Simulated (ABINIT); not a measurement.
Geometry relaxation, with input and output: TiAl3 (part 2 of 2)

Continued. System: TiAl3 (4 atoms in the cell). Method: Kohn-Sham DFT of a periodic cell, r2SCAN, JTH PAW PBE v2.0, no spin polarisation (ABINIT 10.8.3); cutoff 489.81 eV, 8×8×8 k-mesh, fermi-dirac of 0.05 eV. The structure derives from a Materials Project entry.

Geometry of the input (Å; fractional positions):
```
-1.9111  1.9111  4.2807
1.9111  -1.9111  4.2807
1.9111  1.9111  -4.2807
Ti 0.0000  0.0000  0.0000
Al 0.2500  0.7500  0.5000
Al 0.7500  0.2500  0.5000
Al 0.5000  0.5000  0.0000
```

Log, continued
```
--- !ResultsGS
iteration_state: {dtset: 1, itime: 2, icycle: 1, }
comment   : Summary of ground state results
lattice_vectors:
- [ -3.6128800,   3.6128800,   8.0923801, ]
- [  3.6128800,  -3.6128800,   8.0923801, ]
- [  3.6128800,   3.6128800,  -8.0923801, ]
lattice_lengths: [   9.57039,    9.57039,    9.57039, ]
lattice_angles: [135.641, 135.641,  64.535, ] # degrees, (23, 13, 12)
lattice_volume:   4.2251617E+02
convergence: {deltae: -1.637E-10, res2:  3.303E-08, residm:  1.131E-05, diffor: null, }
etotal    :  -5.65196316E+01
entropy   :   0.00000000E+00
fermie    :   3.24624488E-01
cartesian_stress_tensor: # hartree/bohr^3
- [ -8.42505567E-06,   0.00000000E+00,   0.00000000E+00, ]
- [  0.00000000E+00,  -8.42505567E-06,   0.00000000E+00, ]
- [  0.00000000E+00,   0.00000000E+00,  -8.38385094E-06, ]
pressure_GPa:   2.4747E-01
xred      :
- [ -1.7360E-30,  -1.0446E-29,  -8.7095E-30, Ti]
- [  2.5000E-01,   7.5000E-01,   5.0000E-01, Al]
- [  7.5000E-01,   2.5000E-01,   5.0000E-01, Al]
- [  5.0000E-01,   5.0000E-01,  -1.1493E-17, Al]
cartesian_forces: # hartree/bohr
- [  1.02623011E-28,   1.12103877E-44,  -5.40049943E-29, ]
- [ -1.78607709E-28,  -7.16177612E-29,  -2.11535808E-28, ]
- [ -2.66383136E-29,   7.16177612E-29,   3.19545797E-28, ]
- [  1.02623011E-28,   1.12103877E-44,  -5.40049943E-29, ]
force_length_stats: {min:   1.15965607E-28, max:   3.28554744E-28, mean:   2.11613279E-28, }
...

 Integrated electronic density in atomic spheres:
 ------------------------------------------------
 Atom  Sphere_radius  Integrated_density
    1        2.30803         10.18224455
    2        1.90363          0.75754898
    3        1.90363          0.75754898
    4        1.90363          0.76906139

---OUTPUT-----------------------------------------------------------------------

 Cartesian coordinates (xcart) [bohr]
 -6.29330559931481E-29  4.51809337797687E-44 -2.80962402259230E-29
  3.61287999714153E+00  2.14894770233215E-17  4.04619005284797E+00
  2.43534081948353E-16  3.61287999714153E+00  4.04619005284797E+00
 -4.15213839713817E-17 -4.15213839713817E-17  8.09238010569593E+00
 Reduced coordinates (xred)
 -1.73596889042242E-30 -1.04455103148456E-29 -8.70954142442317E-30
  2.50000000000000E-01  7.50000000000000E-01  5.00000000000000E-01
  7.50000000000000E-01  2.50000000000000E-01  5.00000000000000E-01
  5.00000000000000E-01  5.00000000000000E-01 -1.14925998107418E-17
 Cartesian forces (fcart) [Ha/bohr]; max,rms= 3.19546E-28 1.34357E-28 (free atoms)
  1.02623011488679E-28  1.12103877145985E-44 -5.40049943013467E-29
 -1.78607709356893E-28 -7.16177612091210E-29 -2.11535808003470E-28
 -2.66383136204657E-29  7.16177612091209E-29  3.19545796606164E-28
  1.02623011488679E-28  1.12103877145985E-44 -5.40049943013467E-29
 Gradient of E wrt nuclear positions in reduced coordinates (gred)
  8.07793566946316E-28  6.62643160385650E-29 -8.07793566946316E-28
  1.32528632077130E-27  2.09837000788789E-27 -8.07793566946316E-28
 -2.94087345466393E-27 -2.23089863996502E-27  2.42338070083895E-27
  8.07793566946316E-28  6.62643160385650E-29 -8.07793566946316E-28
 Scale of Primitive Cell (acell) [bohr]
  9.57039286145319E+00  9.57039286145318E+00  9.57039286145318E+00
 Real space primitive translations (rprimd) [bohr]
 -3.61287999714153E+00  3.61287999714153E+00  8.09238010569593E+00
  3.61287999714153E+00 -3.61287999714153E+00  8.09238010569593E+00
  3.61287999714153E+00  3.61287999714153E+00 -8.09238010569593E+00
 Unitary Cell Volume (ucvol) [Bohr^3]=  4.22516173778793E+02
 Angles (23,13,12)= [degrees]
  1.35641441708143E+02  1.35641441708143E+02  6.45351617114233E+01
 Lengths [Bohr]
  9.57039286145319E+00  9.57039286145318E+00  9.57039286145318E+00
 Stress tensor in cartesian coordinates (strten) [Ha/bohr^3]
 -8.42505566688240E-06  0.00000000000000E+00  0.00000000000000E+00
  0.00000000000000E+00 -8.42505566688262E-06  0.00000000000000E+00
  0.00000000000000E+00  0.00000000000000E+00 -8.38385094489467E-06
 Total energy (etotal) [Ha]= -5.65196315633757E+01

 Difference of energy with previous step (new-old):
           Absolute (Ha)=-5.37831E-06
           Relative     =-9.51583E-08

--- Iteration: ( 3/60) Internal Cycle: (1/1)
--------------------------------------------------------------------------------

---SELF-CONSISTENT-FIELD CONVERGENCE--------------------------------------------

--- !BeginCycle
iteration_state: {dtset: 1, itime: 3, icycle: 1, }
solver: {iscf: 17, nstep: 100, nline: 4, wfoptalg: 10, }
tolerances: {tolvrs: 1.00E-07, }
...

     iter   Etot(hartree)      deltaE(h)  residm     nres2
 ETOT  1  -56.519903965976    -5.652E+01 7.143E-05 1.716E-01
 ETOT  2  -56.520105610106    -2.016E-04 2.468E-04 3.845E-01
 ETOT  3  -56.519620019278     4.856E-04 3.535E-04 3.102E-03
 ETOT  4  -56.519643672000    -2.365E-05 9.938E-05 5.142E-04
 ETOT  5  -56.519643311029     3.610E-07 1.012E-05 1.156E-05
 ETOT  6  -56.519643329052    -1.802E-08 6.515E-06 3.489E-07
 ETOT  7  -56.519643329719    -6.665E-10 8.616E-06 1.244E-07
 ETOT  8  -56.519643329534     1.850E-10 7.865E-06 1.886E-09

 At SCF step    8       nres2   =  1.89E-09 < tolvrs=  1.00E-07 =>converged.

Result for kinetic energy density :

--------------------------------------------------------------------------------
 Total kinetic energy density [Ha/Bohr^3]
)     Maximum=    1.2102E+00  at reduced coord.    0.0000    0.0000    0.0000
)     Minimum=    6.0975E-03  at reduced coord.    0.5500    0.0500    0.5000
   Integrated=    1.0372E+01
--------------------------------------------------------------------------------

 Cartesian components of stress tensor (hartree/bohr^3)
  sigma(1 1)=  5.50705285E-08  sigma(3 2)=  0.00000000E+00
  sigma(2 2)=  5.50705285E-08  sigma(3 1)=  0.00000000E+00
  sigma(3 3)= -4.70872134E-07  sigma(2 1)=  0.00000000E+00

--- !ResultsGS
iteration_state: {dtset: 1, itime: 3, icycle: 1, }
comment   : Summary of ground state results
lattice_vectors:
- [ -3.6155013,   3.6155013,   8.0982228, ]
- [  3.6155013,  -3.6155013,   8.0982228, ]
- [  3.6155013,   3.6155013,  -8.0982228, ]
lattice_lengths: [   9.57731,    9.57731,    9.57731, ]
lattice_angles: [135.641, 135.641,  64.535, ] # degrees, (23, 13, 12)
lattice_volume:   4.2343500E+02
convergence: {deltae:  1.850E-10, res2:  1.886E-09, residm:  7.865E-06, diffor: null, }
etotal    :  -5.65196433E+01
entropy   :   0.00000000E+00
fermie    :   3.23786399E-01
cartesian_stress_tensor: # hartree/bohr^3
- [  5.50705285E-08,   0.00000000E+00,   0.00000000E+00, ]
- [  0.00000000E+00,   5.50705285E-08,   0.00000000E+00, ]
- [  0.00000000E+00,   0.00000000E+00,  -4.70872134E-07, ]
pressure_GPa:   3.5377E-03
xred      :
- [ -1.1313E-29,   2.0738E-29,   3.2052E-29, Ti]
- [  2.5000E-01,   7.5000E-01,   5.0000E-01, Al]
- [  7.5000E-01,   2.5000E-01,   5.0000E-01, Al]
- [  5.0000E-01,   5.0000E-01,  -1.1493E-17, Al]
cartesian_forces: # hartree/bohr
- [ -1.30913117E-30,  -0.00000000E+00,  -5.84469650E-31, ]
- [ -8.77117884E-29,   5.13179419E-28,  -1.09295825E-28, ]
- [  9.03300508E-29,  -5.13179419E-28,   1.10464764E-28, ]
- [ -1.30913117E-30,  -0.00000000E+00,  -5.84469650E-31, ]
force_length_stats: {min:   1.43367681E-30, max:   5.32649132E-28, mean:   2.66871614E-28, }
...

 Integrated electronic density in atomic spheres:
 ------------------------------------------------
 Atom  Sphere_radius  Integrated_density
    1        2.30803         10.18143884
    2        1.90363          0.75689342
    3        1.90363          0.75689342
    4        1.90363          0.76856210

---OUTPUT-----------------------------------------------------------------------

 Cartesian coordinates (xcart) [bohr]
  2.31764885434163E-28  1.70498070180954E-44 -1.83237175066630E-28
  3.61550128606523E+00  2.13439662574569E-17  4.04911138675966E+00
  2.43388571182488E-16  3.61550128606523E+00  4.04911138675967E+00
 -4.15515093958228E-17 -4.15515093958228E-17  8.09822277351933E+00
 Reduced coordinates (xred)
 -1.13134190174296E-29  2.07381371979458E-29  3.20515562153753E-29
  2.50000000000000E-01  7.50000000000000E-01  5.00000000000000E-01
  7.50000000000000E-01  2.50000000000000E-01  5.00000000000000E-01
  5.00000000000000E-01  5.00000000000000E-01 -1.14925998107011E-17
 Cartesian forces (fcart) [Ha/bohr]; max,rms= 5.13179E-28 2.17315E-28 (free atoms)
 -1.30913117070889E-30 -0.00000000000000E+00 -5.84469650156234E-31
 -8.77117884374956E-29  5.13179418917884E-28 -1.09295824579215E-28
  9.03300507789134E-29 -5.13179418917884E-28  1.10464763879528E-28
 -1.30913117070889E-30 -0.00000000000000E+00 -5.84469650156234E-31
 Gradient of E wrt nuclear positions in reduced coordinates (gred)
  1.91528868377060E-44  9.46633086265216E-30 -1.81146601772291E-44
 -1.28742099732069E-27  3.05762486863664E-27 -2.42338070083895E-27
  1.28742099732069E-27 -3.07655753036195E-27  2.42338070083895E-27
  1.91528868377060E-44  9.46633086265216E-30 -1.81146601772291E-44
 Scale of Primitive Cell (acell) [bohr]
  9.57731231549989E+00  9.57731231549989E+00  9.57731231549989E+00
 Real space primitive translations (rprimd) [bohr]
 -3.61550128606523E+00  3.61550128606523E+00  8.09822277351933E+00
  3.61550128606523E+00 -3.61550128606523E+00  8.09822277351933E+00
  3.61550128606523E+00  3.61550128606523E+00 -8.09822277351933E+00
 Unitary Cell Volume (ucvol) [Bohr^3]=  4.23434998856392E+02
 Angles (23,13,12)= [degrees]
  1.35641323429273E+02  1.35641323429273E+02  6.45353448965185E+01
 Lengths [Bohr]
  9.57731231549989E+00  9.57731231549989E+00  9.57731231549989E+00
 Stress tensor in cartesian coordinates (strten) [Ha/bohr^3]
  5.50705284711912E-08  0.00000000000000E+00  0.00000000000000E+00
  0.00000000000000E+00  5.50705284705407E-08  0.00000000000000E+00
  0.00000000000000E+00  0.00000000000000E+00 -4.70872134319218E-07
 Total energy (etotal) [Ha]= -5.65196433295337E+01

 Difference of energy with previous step (new-old):
           Absolute (Ha)=-1.17662E-05
           Relative     =-2.08178E-07

 At Broyd/MD step   3, gradients are converged :
  max grad (force/stress) = 4.7087E-05 < tolmxf= 1.0000E-04 ha/bohr (free atoms)

================================================================================

 ----iterations are completed or convergence reached----

 Mean square residual over all n,k,spin=   12.728E-09; max=  78.648E-07
 reduced coordinates (array xred) for    4 atoms
      -0.000000000000      0.000000000000      0.000000000000
       0.250000000000      0.750000000000      0.500000000000
       0.750000000000      0.250000000000      0.500000000000
       0.500000000000      0.500000000000     -0.000000000000
 rms dE/dt=  1.6802E-27; max dE/dt=  3.0482E-27; dE/dt below (all hartree)
    1       0.000000000000      0.000000000000      0.000000000000
    2      -0.000000000000      0.000000000000     -0.000000000000
    3       0.000000000000     -0.000000000000      0.000000000000
    4       0.000000000000      0.000000000000      0.000000000000

 cartesian coordinates (angstrom) at end:
    1      0.00000000000000     0.00000000000000    -0.00000000000000
    2      1.91324088527824     0.00000000000000     2.14269746882743
    3      0.00000000000000     1.91324088527824     2.14269746882743
    4     -0.00000000000000    -0.00000000000000     4.28539493765486

 cartesian forces (hartree/bohr) at end:
    1     -0.00000000000000    -0.00000000000000    -0.00000000000000
    2     -0.00000000000000     0.00000000000000    -0.00000000000000
    3      0.00000000000000    -0.00000000000000     0.00000000000000
    4     -0.00000000000000    -0.00000000000000    -0.00000000000000
 frms,max,avg= 2.1731530E-28 5.1317942E-28   0.000E+00  0.000E+00  0.000E+00 h/b

 cartesian forces (eV/Angstrom) at end:
    1     -0.00000000000000    -0.00000000000000    -0.00000000000000
    2     -0.00000000000000     0.00000000000000    -0.00000000000000
    3      0.00000000000000    -0.00000000000000     0.00000000000000
    4     -0.00000000000000    -0.00000000000000    -0.00000000000000
 frms,max,avg= 1.1174802E-26 2.6388747E-26   0.000E+00  0.000E+00  0.000E+00 e/A
 length scales=  9.577312315500  9.577312315500  9.577312315500 bohr
              =  5.068095415625  5.068095415625  5.068095415625 angstroms
 Fermi (or HOMO) energy (hartree) =   0.32379   Average Vxc (hartree)=  -0.40414
 Eigenvalues (hartree) for nkpt=  59  k points:
 kpt#   1, nband= 15, wtk=  0.00195, kpt=  0.0000  0.0000  0.0000 (reduced coord)
  -1.83974   -0.93032   -0.93032   -0.92770   -0.07190    0.21424    0.21675    0.27012
   0.27476    0.27476    0.35526    0.38847    0.38847    0.40628    0.42744
      occupation numbers for kpt#   1
   2.00000    2.00000    2.00000    2.00000    2.00000    2.00000    2.00000    2.00000
   2.00000    2.00000    0.00000    0.00000    0.00000    0.00000    0.00000
 prteigrs : prtvol=0 or 1, do not print more k-points.

--- !EnergyTerms
iteration_state     : {dtset: 1, itime: 3, icycle: 1, }
comment             : Components of total free energy in Hartree
kinetic             :  1.03715633519115E+01
hartree             :  1.83570298958870E+01
xc                  : -6.14864953375322E+00
Ewald energy        : -4.27797530437860E+01
psp_core            :  7.21060780864230E-01
local_psp           : -4.68510266908414E+01
PAW spherical_terms :  9.81049177309835E+00
internal            : -5.65192834666196E+01
'-kT*entropy'       : -3.58590606388540E-04
total_energy        : -5.65196420572260E+01
total_energy_eV     : -1.53797781050377E+03
...

--- !EnergyTermsDC
iteration_state     : {dtset: 1, itime: 3, icycle: 1, }
comment             : '"Double-counting" decomposition of free energy'
band_energy         : -6.80563421269352E+00
Ewald energy        : -4.27797530437860E+01
psp_core            :  7.21060780864230E-01
xc_dc               : -1.74753968180038E+01
PAW spherical_terms :  9.82043855469180E+00
internal            : -5.65192847389273E+01
'-kT*entropy'       : -3.58590606388540E-04
total_energy_dc     : -5.65196433295337E+01
total_energy_dc_eV  : -1.53797784512503E+03
...

--- !EnergyTermsWithPAWCore
iteration_state     : {dtset: 1, itime: 3, icycle: 1, }
comment             : 'Components of total free energy, including PAW core contributions'
Total energy        : -1.58283175872273E+03
Total energy DC     : -1.58283175999504E+03
Total energy (eV)   : -4.30710463490096E+04
Total energy DC (eV): -4.30710463836308E+04
...

 Cartesian components of stress tensor (hartree/bohr^3)
  sigma(1 1)=  5.50705285E-08  sigma(3 2)=  0.00000000E+00
  sigma(2 2)=  5.50705285E-08  sigma(3 1)=  0.00000000E+00
  sigma(3 3)= -4.70872134E-07  sigma(2 1)=  0.00000000E+00

-Cartesian components of stress tensor (GPa)         [Pressure=  3.5377E-03 GPa]
- sigma(1 1)=  1.62023089E-03  sigma(3 2)=  0.00000000E+00
- sigma(2 2)=  1.62023089E-03  sigma(3 1)=  0.00000000E+00
- sigma(3 3)= -1.38535365E-02  sigma(2 1)=  0.00000000E+00

== END DATASET(S) ==============================================================
================================================================================

 -outvars: echo values of variables after computation  --------
            acell      9.5773123155E+00  9.5773123155E+00  9.5773123155E+00 Bohr
           etotal     -5.6519643330E+01
            fcart     -1.3091311707E-30 -0.0000000000E+00 -5.8446965016E-31
                      -8.7711788437E-29  5.1317941892E-28 -1.0929582458E-28
                       9.0330050779E-29 -5.1317941892E-28  1.1046476388E-28
                      -1.3091311707E-30 -0.0000000000E+00 -5.8446965016E-31
            rprim     -3.7750687948E-01  3.7750687948E-01  8.4556319213E-01
                       3.7750687948E-01 -3.7750687948E-01  8.4556319213E-01
                       3.7750687948E-01  3.7750687948E-01 -8.4556319213E-01
           strten      5.5070528471E-08  5.5070528471E-08 -4.7087213432E-07
                       0.0000000000E+00  0.0000000000E+00  0.0000000000E+00
           xangst      1.2264469558E-28  9.0223693181E-45 -9.6964937170E-29
                       1.9132408853E+00  1.1294740526E-17  2.1426974688E+00
                       1.2879568518E-16  1.9132408853E+00  2.1426974688E+00
                      -2.1988111836E-17 -2.1988111836E-17  4.2853949377E+00
             xred     -1.1313419017E-29  2.0738137198E-29  3.2051556215E-29
                       2.5000000000E-01  7.5000000000E-01  5.0000000000E-01
                       7.5000000000E-01  2.5000000000E-01  5.0000000000E-01
                       5.0000000000E-01  5.0000000000E-01 -1.1492599811E-17
 Calculation completed.
```

Trajectory as extended XYZ (Å, eV, eV/Å), 3 frames, from step=0 to step=2
```
4
Lattice="-1.9111 1.9111 4.2807 1.9111 -1.9111 4.2807 1.9111 1.9111 -4.2807" Properties=species:S:1:pos:R:3:forces:R:3 step=0 energy=-1537.97738
Ti    0.0000    0.0000    0.0000    0.0000   0.0000   0.0000
Al    1.9111    0.0000    2.1403    0.0000   0.0000   0.0000
Al    0.0000    1.9111    2.1403    0.0000   0.0000   0.0000
Al    0.0000    0.0000    4.2807    0.0000   0.0000   0.0000
4
Lattice="-1.9119 1.9119 4.2823 1.9119 -1.9119 4.2823 1.9119 1.9119 -4.2823" Properties=species:S:1:pos:R:3:forces:R:3 step=1 energy=-1537.97753
Ti    0.0000    0.0000    0.0000    0.0000   0.0000   0.0000
Al    1.9119    0.0000    2.1412    0.0000   0.0000   0.0000
Al    0.0000    1.9119    2.1412    0.0000   0.0000   0.0000
Al    0.0000    0.0000    4.2823    0.0000   0.0000   0.0000
4
Lattice="-1.9132 1.9132 4.2854 1.9132 -1.9132 4.2854 1.9132 1.9132 -4.2854" Properties=species:S:1:pos:R:3:forces:R:3 step=2 energy=-1537.97784
Ti    0.0000    0.0000    0.0000    0.0000   0.0000   0.0000
Al    1.9132    0.0000    2.1427    0.0000   0.0000   0.0000
Al    0.0000    1.9132    2.1427    0.0000   0.0000   0.0000
Al    0.0000    0.0000    4.2854    0.0000   0.0000   0.0000
```

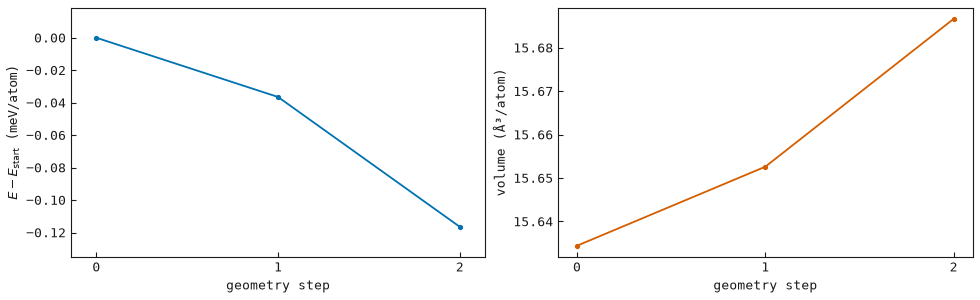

Fig. 1: Progress of the relaxation, step by step (steps are counted from 0). The energy falls by 0.1 meV per atom in 2 geometry steps. All forces vanish by symmetry, so only the cell relaxes. No atom moves by more than 0.005 Å relative to the cell. 

Summary

- outcome: converged
- space group (tolerance 0.01 Å): I4/mmm (139)
- electrons treated: 21
- free energy: −1537.9778 eV
- Fermi energy: 8.811 eV
- gap on the k-point mesh: none (metallic)
- pressure: 0.00 GPa
- final volume: 62.75 Å³
- largest force (length of the vector) at the end: under 0.001 eV/Å
- final cell: a = 5.068 Å, b = 5.068 Å, c = 5.068 Å, α = 135.64°, β = 135.64°, γ = 64.54°

Hardware: 4 MPI ranks of Arm Neoverse V1. The host was shared with other jobs.
